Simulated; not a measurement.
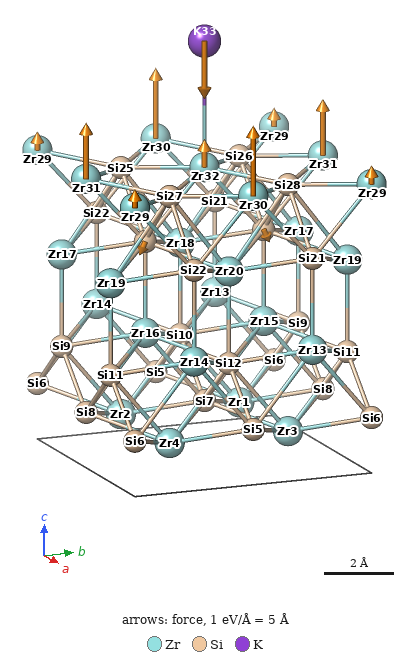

Starting geometry of a slab of composition KZr16Si16 (cut from the Cmcm phase) with the computed forces as orange arrows. Style: ball-and-stick. Shown: the cell of the calculation, outlined in the plane, without the vacuum (origin shifted), slightly off an axis.

Case: K put at a top Zr site. The slab is the (0 1 0) face of ZrSi with K on it. 16 atoms are held fixed.

Computed with DFT PBE+D3(BJ), scalar-relativistic, plane waves, PAW.

Input
```yaml
crystal:
  lattice:
    - [7.4615370677, 0.0, 0.0]
    - [0.0, 7.4450531707, 0.0]
    - [0.0, 0.0, 26.802056976]
  atoms:
    - { symbol: Zr, position: [0.375, 0.5, 0.3171398377] }
    - { symbol: Zr, position: [0.375, 0.0, 0.3171398377] }
    - { symbol: Zr, position: [0.875, 0.5, 0.3171398377] }
    - { symbol: Zr, position: [0.875, 0.0, 0.3171398377] }
    - { symbol: Si, position: [0.125, 0.25, 0.341878143] }
    - { symbol: Si, position: [0.125, 0.75, 0.341878143] }
    - { symbol: Si, position: [0.625, 0.25, 0.341878143] }
    - { symbol: Si, position: [0.625, 0.75, 0.341878143] }
    - { symbol: Si, position: [0.375, 0.75, 0.3995385416] }
    - { symbol: Si, position: [0.375, 0.25, 0.3995385416] }
    - { symbol: Si, position: [0.875, 0.75, 0.3995385416] }
    - { symbol: Si, position: [0.875, 0.25, 0.3995385416] }
    - { symbol: Zr, position: [0.125, 0.5, 0.4242768469] }
    - { symbol: Zr, position: [0.125, 0.0, 0.4242768469] }
    - { symbol: Zr, position: [0.625, 0.5, 0.4242768469] }
    - { symbol: Zr, position: [0.625, 0.0, 0.4242768469] }
    - { symbol: Zr, position: [0.375, 0.75, 0.5024403456] }
    - { symbol: Zr, position: [0.375, 0.25, 0.5024403456] }
    - { symbol: Zr, position: [0.875, 0.75, 0.5024403456] }
    - { symbol: Zr, position: [0.875, 0.25, 0.5024403456] }
    - { symbol: Si, position: [0.125, 0.5, 0.5265129445] }
    - { symbol: Si, position: [0.125, 0.0, 0.5265129445] }
    - { symbol: Si, position: [0.625, 0.5, 0.5265129445] }
    - { symbol: Si, position: [0.625, 0.0, 0.5265129445] }
    - { symbol: Si, position: [0.375, 0.0, 0.5929976119] }
    - { symbol: Si, position: [0.375, 0.5, 0.5929976119] }
    - { symbol: Si, position: [0.875, 0.0, 0.5929976119] }
    - { symbol: Si, position: [0.875, 0.5, 0.5929976119] }
    - { symbol: Zr, position: [0.125, 0.75, 0.6030036337] }
    - { symbol: Zr, position: [0.125, 0.25, 0.6030036337] }
    - { symbol: Zr, position: [0.625, 0.75, 0.6030036337] }
    - { symbol: Zr, position: [0.625, 0.25, 0.6030036337] }
    - { symbol: K, position: [0.625, 0.25, 0.7440375851] }
basis:
  ecutwfc: 420
kpoints:
  mp_grid: { grid: [4, 4, 1] }
hamiltonian:
  xc: pbe
  dispersion: d3bj
scf:
  occupations: { method: gaussian, width: 0.1 }
output:
  forces: true
  eigenvalues: true
  write_density: true
  write_potential: true
  elf: true
  volumetric_format: npy
relax:
  adjacent_minimum: "off"
  f_tol: 0.03
  max_steps: 70
  constraints: [{ sites: [0, 1, 2, 3, 4, 5, 6, 7, 8, 9, 10, 11, 12, 13, 14, 15] }]
efield:
  axis: 3
  dipole_correction: true
  ramp_width: 0.04
```

Run as
```bash
dft run input.yaml --threads 4 --pin off --max-ram 10240MiB --backend cpu --events-out ev --progress --plain --runs-dir out
```

Question: What follows when this structure is relaxed?

Answer: It isn't relaxed: the largest force vector, on Zr30, is 0.42 eV/Å. The final displacements follow the starting forces only in part (cosine between the two patterns 0.65). The energy falls by 0.133 eV per cell of the calculation in 5 geometry steps. Largest force component left free by the constraints: 0.42 eV/Å at the start, 0.014 eV/Å at the end. The largest move is that of K33, 0.49 Å along the normal (−c). Largest moves by element: K 0.49 Å, Zr 0.09 Å, Si 0.04 Å. The lattice vectors keep their values. Near-neighbour distances that change, for instance: Zr32–K33 3.780 → 3.334 Å, Zr18–Zr30 3.278 → 3.350 Å, Si21–Zr30 2.769 → 2.830 Å, Zr17–Zr31 3.278 → 3.335 Å. Bond angles that change, for instance: Si25–Zr30–Si28 168.4° → 162.8°, Si25–Zr31–Si28 168.4° → 164.2°, Si25–Zr29–Si28 168.4° → 165.1°. The run took 12 min on 4 threads of Arm Neoverse V1 (shared host), peak memory 5 GiB.

Limits of the set-up: the periodic images lie only 7.4 Å apart, so the values are limited by the cell's size.
